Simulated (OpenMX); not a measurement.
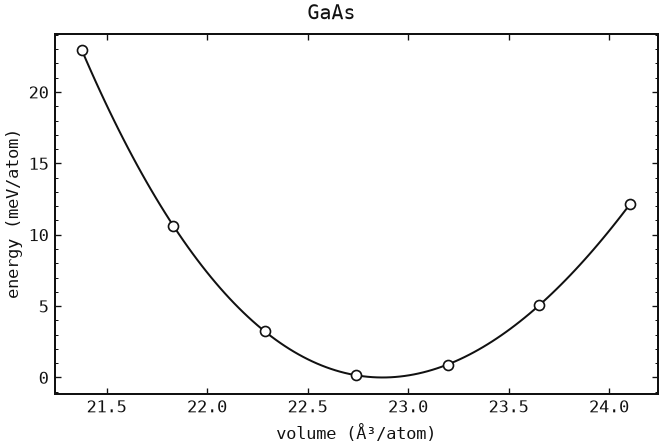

**Figure.** Energy against volume for GaAs, space group P6_3mc (No. 186).

A third-order Birch–Murnaghan fit gives V0 = 22.87 Å³/atom, B0 = 65.4 GPa and B′ = 5.1. The energy is 22.92 meV/atom at volume 21.38 Å³/atom and 12.17 meV/atom at 24.11 Å³/atom; the lowest computed point is at volume 22.74 Å³/atom (0.16 meV/atom).

How it was computed, with OpenMX 3.8.5: DFT in numerical atomic orbitals with pseudopotentials, no spin polarisation; energies at scaled volumes of the given cell, shape and fractions fixed, counted from the fit's minimum, third-order Birch-Murnaghan fit. Level: LDA.

k mesh 9×9×5; occupations Fermi–Dirac; smearing width 0.05 eV; potentials OpenMX 2013 LDA set; program settings basis standard, basis files As As7.0-s3p2d2, basis files Ga Ga7.0-s3p2d2, grid cutoff 6802.85 eV, grid points 48-48-90.

Cell as given: a = 3.994 Å, b = 3.994 Å, c = 6.586 Å, α = 90.00°, β = 90.00°, γ = 120.00°; 4 atoms.

Limits of the calculation: few d functions beyond semicore; the atomic fractions, and in a volume scan the shape, are frozen while scaling, which makes layered, chain and framework solids too stiff.

Run times: 7 of the runs behind this (LDA single point; inputs of 4 atoms) needed 2.3 to 2.7 min of wall time each (median 2.5 min), on one thread of Arm Neoverse V2. Launch command: `openmx GaAs.dat -nt 1 > GaAs.std`. The hosts were shared, so the times are rough.
